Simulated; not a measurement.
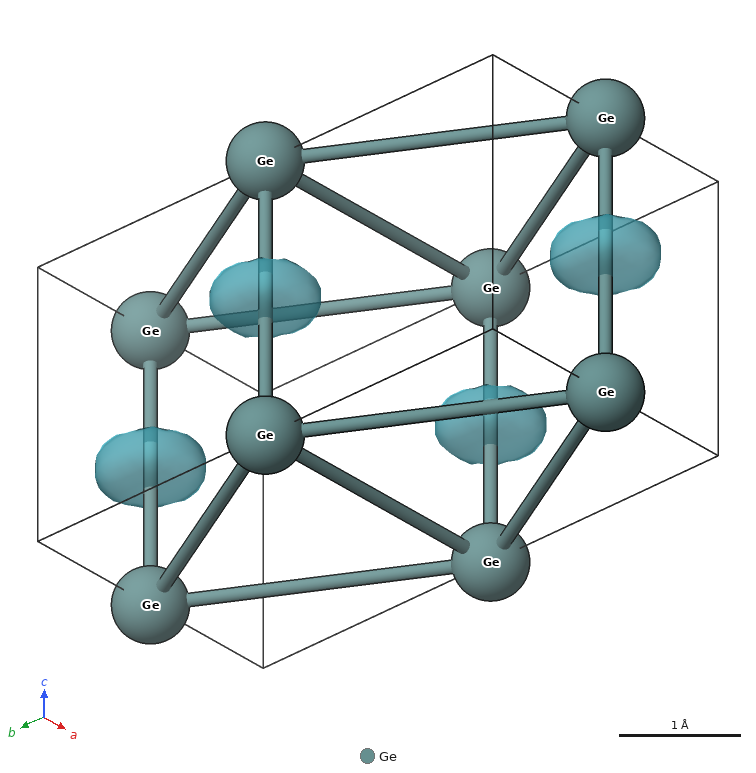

The picture shows: Ge. Isosurface of the ELF at 0.6 (cyan), seen at an oblique angle. Core shells and regions of very low density are left out. Sticks mark near contacts.

Space group Cmmm; a cell that goes back to a database of computed crystals (as listed there, or changed since), not necessarily the ambient phase.

All numbers below come from DFT r2SCAN, scalar-relativistic, plane waves, PAW.

Question: Identify the bonds, lone pairs and shells in this picture.

Answer: At this value the surface marks out two regions between bonded Ge–Ge atoms, counted in one cell of 2 atoms. Regions shared between cells count once.

Values along some short contacts:
Ge–Ge (2.65 Å): the ELF peaks at about 0.70 between the atoms. Ge–Ge (2.77 Å): the ELF reaches about 0.50 near the midpoint.

Question: Metal or insulator at this level of theory?

Answer: It is gapless in this calculation (a metal or semimetal).

Cost: the r2SCAN single point behind this (2 atoms in its input) took 40 s of wall time on one thread of Intel Xeon at 2.5 GHz (Skylake/Cascade Lake), with a peak memory of 0.53 GiB. The host was shared, so the time is rough. The program was a development build.
